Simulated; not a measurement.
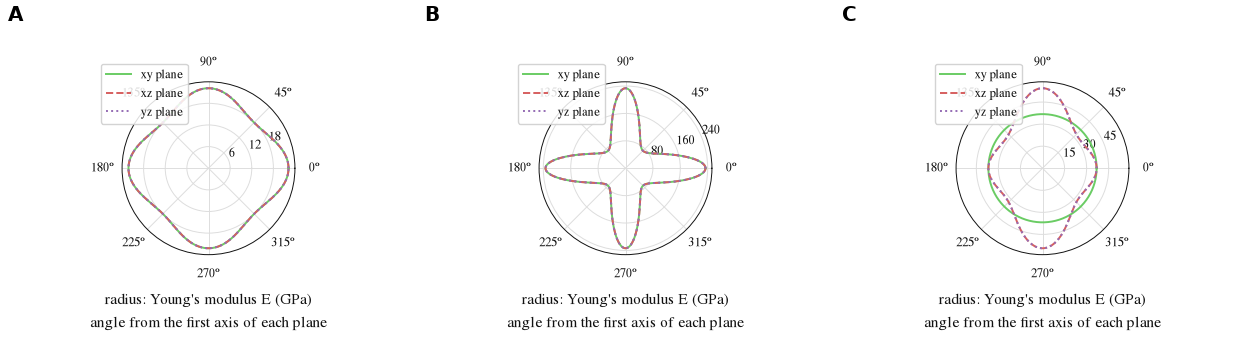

Each panel shows the Young's modulus as a function of direction in the xy, xz and yz planes for one of these solids: CdSe, P6_3mc (No. 186), 28.1 Å³/atom; CsI, Pm-3m (No. 221), 47.6 Å³/atom; Cu₃N, Pm-3m (No. 221), 13.8 Å³/atom.

Calculation: plane-wave DFT, no spin polarisation; elastic constants in Voigt order on the axes of the given cell. Level: PBE.

Q: Match the panels to the solids.

A: A is CsI (E along x, y, z: 22.2, 22.2, 22.2 GPa); B is Cu₃N (E along x, y, z: 234, 234, 234 GPa); C is CdSe (E along x, y, z: 36.8, 36.8, 54.4 GPa).

Cost: 3 timed runs behind this (PBE elastic-constant) took 10 s to 3 min of wall time each, on 2 threads of Intel Xeon at 2.5 GHz (Skylake/Cascade Lake). Shared hosts; development build.
